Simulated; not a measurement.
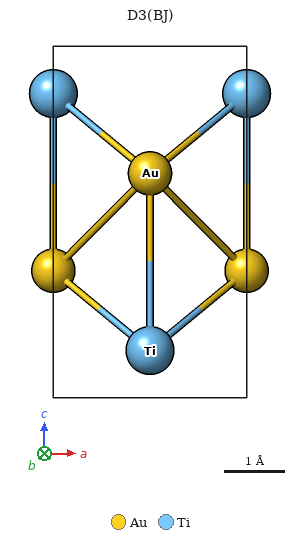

Crystalline TiAu (set up in P4/nmm), relaxed (cell and atoms) with several dispersion corrections. The picture shows the result with D3(BJ). Style: ball-and-stick. Shown: the cell of the calculation, along the b axis.

Computed with an electronic-structure code: PBEsol, built-in PAW. Settings: plane-wave cutoff 420 eV; k-point mesh 8 × 8 × 5; occupations fermi-dirac; smearing width 0.05 eV; no spin polarisation; cell and atoms relaxed; force threshold 0.01 eV/Å.

```csv
dispersion correction,volume (Å³/atom),a (Å),c (Å)
D3(BJ),15.813,3.265,5.935
none,?,?,?
D4,16.206,3.294,5.973
D3(BJ)-ATM,15.981,3.277,5.952
```

Question: One row is withheld. What does the calculation give there?

Answer: With none the volume is the largest of the series, above D4 (16.206). The calculation gives 16.436 Å³/atom (a = 3.310 Å, c = 6.001 Å). In order of volume: D3(BJ) < D3(BJ)-ATM < D4 < none; the spread is 3.9 %.

Each member starts from this one structure; whether another phase lies lower wasn't checked.

Timing: 4 timed runs behind this (inputs of 4 atoms) took 12 to 13 s of wall time each, on 2 threads of Intel Xeon 6975P-C (Granite Rapids). Of these: PBEsol+D4 cell relaxation, 12 s; PBEsol cell relaxation, 13 s; PBEsol+D3(BJ) cell relaxation, 13 s. This isn't a like-for-like benchmark. The hosts were shared, and the program was a development build.
